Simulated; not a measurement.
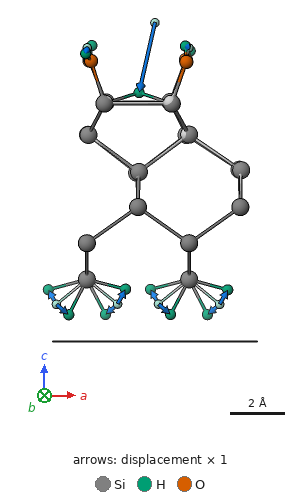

A constrained relaxation of a slab of composition Si$_{24}$H$_{13}$O$_{4}$ (cut from the Fd-3m phase). The starting structure is drawn faded, the final one solid; blue arrows show the displacements, at their true length.

A ball-and-stick model of the cell of the calculation, outlined in the plane, without the vacuum (origin shifted), seen along the b axis.

Case: 1 H a cell, anchor, over a hollow H-H-H site. The slab is the (1 0 0) face of Si with H on it. 12 atoms are held fixed.

Level of theory: DFT PBE+D3(BJ), scalar-relativistic, plane waves, PAW. Settings: plane-wave cutoff 420 eV; k-point mesh 2 × 2 × 1; occupations gaussian; smearing width 0.05 eV; collinear spin; dipole correction; atoms relaxed in a fixed cell; force threshold 0.04 eV/Å; at most 100 steps.

Question: Atoms of which element are displaced furthest, and by how much?

Answer: Hydrogen: up to 3.10 Å, against 0.20 Å for oxygen.

Question: What did the optimiser do to the structure, and how much energy did it gain?

Answer: After 24 accepted moves (25 points after the start) the energy has fallen by 1.305 eV per cell of the calculation. Largest force component left free by the constraints: 0.24 eV/Å at the start, 0.032 eV/Å at the end. The line search rejected the trial step at point 22 of the run, counted from 0. The forces were under the threshold at step 5 (counted from 0), but the run went on from there. The atom that moves furthest is an H atom (3.10 Å at 33° to the normal (−c side)). By element the largest moves are H 3.10 Å, O 0.20 Å, Si 0.08 Å. The cell stays as it was. Among the contacts that change: H–Si 4.478 → 1.813 Å, H–Si 4.144 → 1.766 Å, Si–Si 2.448 → 2.526 Å, Si–Si 2.347 → 2.376 Å. New near contacts form: H–Si (4.14 → 1.77 Å). Bond angles that change, for instance: Si–Si–H 111.5° → 98.6°, Si–Si–H 111.2° → 98.3°, Si–Si–H 111.5° → 98.8°. The program noted that the starting moments weren't kept. Cost: 11 min on 4 threads of Intel(R) Xeon(R) 6975P-C (Granite Rapids), on a shared host, peak memory 4.4 GiB.

Limits of the set-up: the k-point mesh may be coarse for a cell with partly filled bands; the periodic images lie only 7.7 Å apart, so the values are limited by the cell's size.
